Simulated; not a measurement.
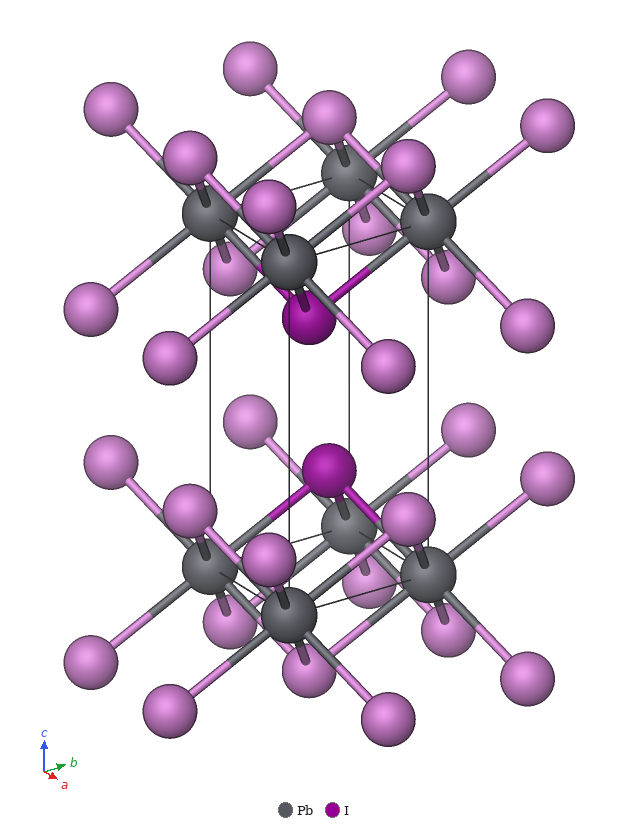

This ball-and-stick model is shown slightly off an axis. One conventional unit cell is framed, with atoms on its boundary repeated. Bonds that leave the box are completed with the atoms at their other ends, in fainter colours. Cell: a = 4.68 Å, b = 4.68 Å, c = 7.69 Å, α = 90.00°, β = 90.00°, γ = 120.00°.

The starting point was a structure as deposited in the Crystallography Open Database. Earlier steps of the study may have refined or changed the cell and positions. It went into a calculation with the program.

What can be read from this drawing?

Its composition is PbI2. The atoms follow space group P-3m1 (No. 164); the Bravais lattice is primitive hexagonal. It belongs to the family called cadmium iodide (CdI₂, 1T) type. In the cell are 1 Pb, 2 I, which makes 1 formula unit. Around each Pb lie six I in an octahedral arrangement at about 3.3 Å. Each I atom has three Pb in a trigonal pyramidal arrangement at about 3.3 Å around it. The contacts within bonding distance build PbI2 layers parallel to (001).

Calculation details: DFT PBE, scalar-relativistic, plane waves, PAW; plane-wave cutoff 420 eV, a 6×6×4 grid in reciprocal space, Gaussian smearing of 0.02 eV, no spin polarisation.

What is the electronic character?

A semiconductor at this level, with a gap of 2.42 eV, indirect.

What net charge does each kind of atom have (Bader)?

Pb +0.95 e; I -0.48 e.

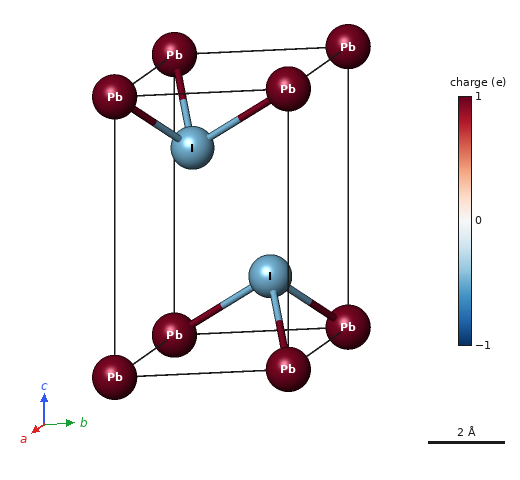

The atoms coloured by those charges. The run's cell of 3 atoms is drawn.

Does the calculation find this structure at rest?

Yes. All forces vanish to within 0.01 eV/Å. The pressure is 0.0 GPa, close to zero.

Time and hardware: a run of the PBE single point behind this (3 atoms in its input) took 51 s of wall time on one thread of Intel Xeon Platinum 8259CL (Skylake/Cascade Lake), with a peak memory of 0.63 GiB. The command was `dft run input.yaml --threads 1 --pin off --max-ram 2560MiB --backend cpu --events-out ev --progress --plain --runs-dir out`. The host was shared, and the program was a development build.
